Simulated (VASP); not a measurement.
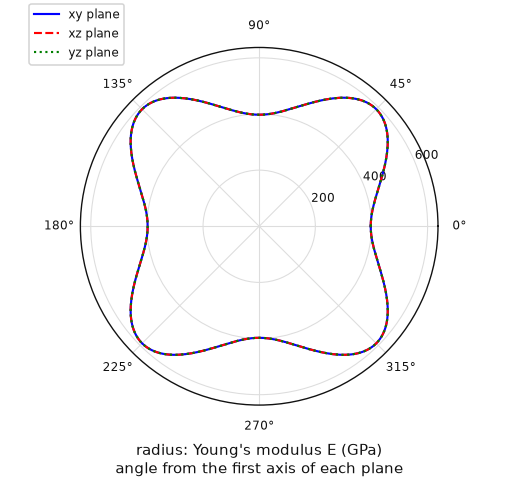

The picture above shows the Young's modulus as a function of direction in the xy, xz and yz planes.

Method: plane-wave DFT, no spin polarisation; elastic constants in Voigt order on the axes of the given cell (VASP 6.6.1). Level: LDA.

Question: For which of these solids was it computed?
A. GaSb, F-43m (No. 216), 27.7 Å³/atom
B. SnTe, Fm-3m (No. 225), 30.4 Å³/atom
C. AlN, Fm-3m (No. 225), 8.1 Å³/atom

Answer: C, AlN: E along x, y, z: 397, 397, 397 GPa. The others give: SnTe, E along x, y, z: 146, 146, 146 GPa; GaSb, E along x, y, z: 60.8, 60.8, 60.8 GPa.

Cost: 3 timed runs behind this (inputs of 2 atoms) took 6 to 18 min of wall time each, on one MPI rank of AMD EPYC 9R45 (Zen 5) or Intel Xeon 6975P-C (Granite Rapids). The hosts were shared, so the times are rough.
